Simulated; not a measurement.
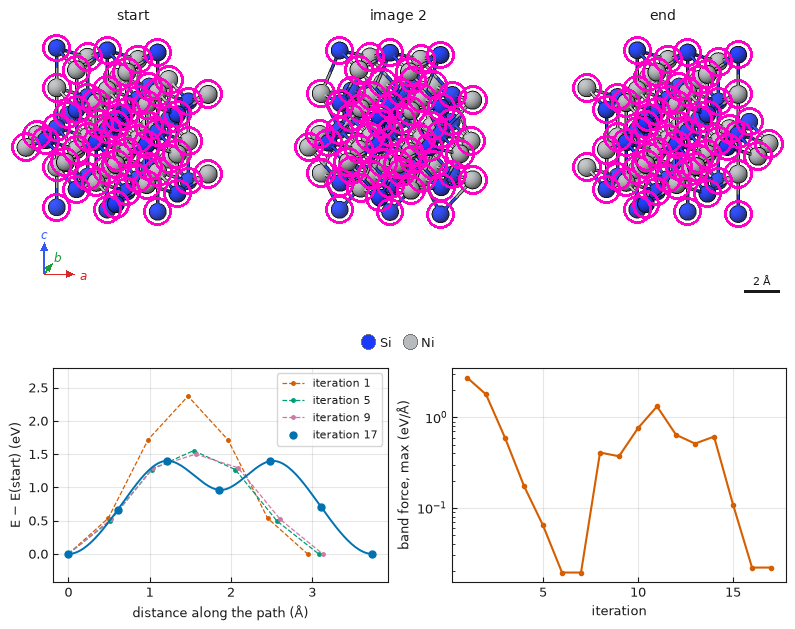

A search for the minimum-energy path of a 4-atom cell of SiNi (set up in Pmmn) by the nudged elastic band. Images are numbered from 0 (start) to 6 (end). The plot follows the band through its iterations. A ball-and-stick model of the atoms within 5.7 Å of the middle of the path, seen slightly off an axis. The atoms that move most are ringed. Bonds to atoms that aren't drawn are left out.

All numbers below come from DFT, LDA, PAW with the program's default frozen-core files, scalar-relativistic.

Input file:
```yaml
crystal:
  lattice:
    - [2.94277066, 0.0, 0.0]
    - [0.0, 3.28032554, 0.0]
    - [0.0, 0.0, 4.67744676]
  atoms:
    - { symbol: Si, position: [0.0, 0.0, 0.15685684] }
    - { symbol: Si, position: [0.5, 0.5, 0.84314316] }
    - { symbol: Ni, position: [0.0, 0.0, 0.65750441] }
    - { symbol: Ni, position: [0.5, 0.5, 0.34249559] }
kpoints:
  mp_grid: { grid: [8, 7, 5] }
scf:
  occupations: { method: fermi_dirac, width: 0.05 }
hamiltonian:
  xc: lda
  pseudopotentials: { kind: paw }
output:
  forces: true
neb:
  images: 5
  f_tol: 0.05
  max_iterations: 40
  relax_end_points: true
  final_atoms:
    - { symbol: Si, position: [0.0, 0.0, 0.15685684] }
    - { symbol: Si, position: [1.5, 0.5, 0.84314316] }
    - { symbol: Ni, position: [1.0, 0.0, 0.65750441] }
    - { symbol: Ni, position: [0.5, 0.5, 0.34249559] }
```

Launched with:
```bash
dft run input.yaml --threads 4 --pin off --max-ram 6144MiB --backend cpu --events-out ev --progress --plain --runs-dir out
```

Question: Judge this run.

Answer: The run is converged, with reservations. The band converged in 17 iterations. The largest component of the band force went from 2.8 to 0.022 eV/Å. The climbing image converged on the top of the path. The first iteration put the highest image at 2.37 eV. The barrier is about 1.40 eV in both directions, with image 2 at the top; the ends have the same energy. The profile has 2 maxima (images 2, 4) with a dip at image 3 (+0.96 eV), so the process runs in steps.

The run took 8.5 min on 4 threads of AMD EPYC 7R43 64-Core Processor (Zen 3) (shared host), peak memory 1.5 GiB.
